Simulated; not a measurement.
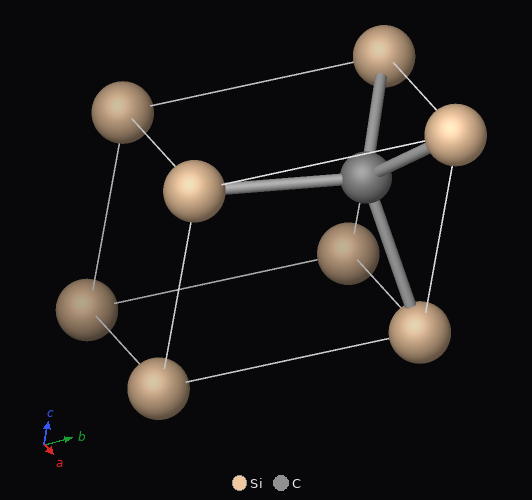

An orthographic ball-and-stick view of the structure, slightly off an axis. The edges of the simulation cell are marked.

Input for the calculation:
```yaml
crystal:
  lattice:
    - [0.0, 2.178144982, 2.178144982]
    - [2.178144982, 0.0, 2.178144982]
    - [2.178144982, 2.178144982, 0.0]
  atoms:
    - { symbol: Si, position: [-0.0066266281, -0.0066266281, -0.0066266281] }
    - { symbol: C, position: [0.75, 0.75, 0.75] }
basis:
  ecutwfc: 500
kpoints:
  mp_grid: { grid: [10, 10, 10] }
hamiltonian:
  xc: r2scan
scf:
  occupations: { method: gaussian, width: 0.05 }
output:
  forces: true
  stress: true
  eigenvalues: true
```
Run as:
```sh
dft run input.yaml --threads 1 --pin off --max-ram 2560MiB --backend cpu --events-out ev --progress --plain --runs-dir out
```

Computational set-up: DFT r2SCAN, scalar-relativistic, plane waves, PAW, a basis cut at 500 eV, 10×10×10 k-points, Gaussian smearing of 0.05 eV, no spin polarisation.

Question: Classify it as metallic or gapped, with the value.

Answer: A semiconductor at this level, with a gap of 1.56 eV on the k-mesh (the true edges may lie between mesh points, so the gap can be somewhat smaller).

Question: Would the cell expand or shrink if it could?

Answer: The computed pressure is 0.3 GPa (compressed: it would expand). The stress isn't hydrostatic: its largest component is 2.0 GPa in size.

The structure comes from a structure as deposited in the Crystallography Open Database. The cell was then strained or its atoms displaced on purpose. The program was used for an electronic-structure calculation on it.

At this level of theory the run's own cell isn't at rest (force components up to 0.6 eV/Å), so its distances can differ from those at equilibrium, the more so the softer the solid.

Run time: the r2SCAN single point behind this (2 atoms in its input) needed 5.4 s of wall time on one thread of Intel Xeon Platinum 8259CL (Skylake/Cascade Lake), with a peak memory of 0.43 GiB. The host was shared, so the time is rough. The program was a development build.
